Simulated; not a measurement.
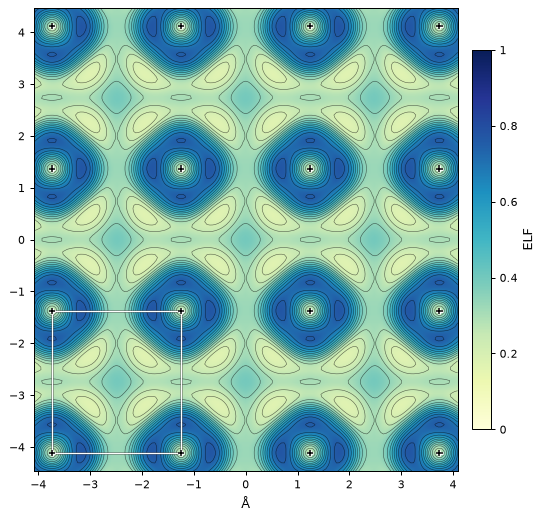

The electron localisation function on a plane through atoms (crosses mark nuclei in the plane).

All numbers below come from DFT PBEsol, scalar-relativistic, plane waves, PAW.

Candidates:
A. Mo, a = 2.74 Å, b = 2.74 Å, c = 2.49 Å, α = 90.00°, β = 90.00°, γ = 120.00°. Space group P6/mmm; a cell that goes back to a database of computed crystals (as listed there, or changed since), not necessarily the ambient phase; computed without spin polarisation.
B. NbN, a = 4.38 Å, b = 4.38 Å, c = 4.38 Å, α = 90.00°, β = 90.00°, γ = 90.00°. Space group Fm-3m.
C. VN, a = 4.07 Å, b = 4.07 Å, c = 4.07 Å, α = 90.00°, β = 90.00°, γ = 90.00°. Space group Fm-3m; computed without spin polarisation.

Q: Which candidate gave the map?

A: Candidate A: Mo on the (11̄0) plane of the conventional cell, which holds Mo. Mo–Mo (2.49 Å): the ELF is about 0.35 at the midpoint. Mo–Mo (2.74 Å): the ELF is about 0.30 at the midpoint.

Wall times: PBEsol single point, 1.9 s on one thread; PBEsol cell relaxation (2 runs, 2 atoms), 3 to 14 s each on 1 to 2 threads. They ran on various Arm Neoverse and Intel Xeon processors. The times give a sense of scale, and aren't a controlled comparison. The hosts were shared with other jobs. The program was a development build.
